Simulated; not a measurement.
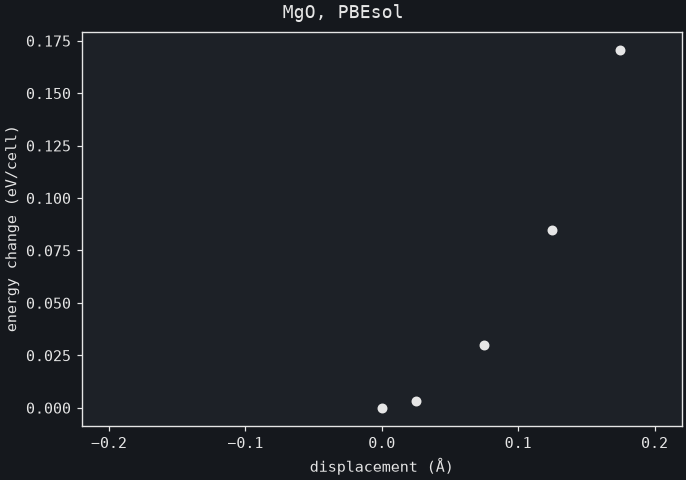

Plotted: energy change against displacement for MgO, space group Fm-3m (No. 225).

Structure:
```xyz
8
Lattice="4.2142 0.0000 0.0000 0.0000 -4.2142 0.0000 0.0000 0.0000 -4.2142" Properties=species:S:1:pos:R:3 pbc="T T T"
Mg    0.0000    0.0000    0.0000
Mg    2.1071   -2.1071    0.0000
Mg    2.1071    0.0000   -2.1071
Mg    0.0000   -2.1071   -2.1071
O     2.1071    0.0000    0.0000
O     0.0000   -2.1071    0.0000
O     0.0000    0.0000   -2.1071
O     2.1071   -2.1071   -2.1071
```

Computed with an electronic-structure code: one atom of a crystal moved along a line, all else fixed, by plane-wave density functional theory with PAW datasets, free energies less that of the undisturbed cell; scalar-relativistic. Level: PBEsol, no spin polarisation.

| setting | value |
| --- | --- |
| wave cutoff | 420 eV |
| k mesh | 6×6×6 |
| occupations | Gaussian |
| smearing width | 0.05 eV |
| k shift | (0, 0, 0) (mesh steps) |
| start | relaxed |
| moved atom | 5 |
| direction | (−1, 0, 0) (Cartesian unit vector) |

The points at displacement −0.15, −0.05, 0.1 and 0.2 follow from computed ones by symmetry.

The points at displacement −0.200 Å, −0.150 Å, −0.100 Å, −0.050 Å, 0.050 Å, 0.100 Å, 0.150 Å and 0.200 Å are left out of the plot. What values does the calculation give there?

```tsv
displacement (Å)	energy change (eV/cell)
-0.200	0.2266
-0.150	0.1237
-0.100	0.0538
-0.050	0.0133
0.050	0.0133
0.100	0.0538
0.150	0.1237
0.200	0.2266
```

Cost: 8 of the runs behind this (PBEsol single point; inputs of 8 atoms) took 4.3 to 16 s of wall time each (median 11 s), on 1 to 2 threads of Arm Neoverse V1 or Intel Xeon at 2.5 GHz (Skylake/Cascade Lake). Launch command of the longest: `dft run input.yaml --threads 1 --pin off --max-ram 2560MiB --backend cpu --events-out ev --progress --plain --runs-dir out`. The hosts were shared, so the times are rough. The program was a development build.
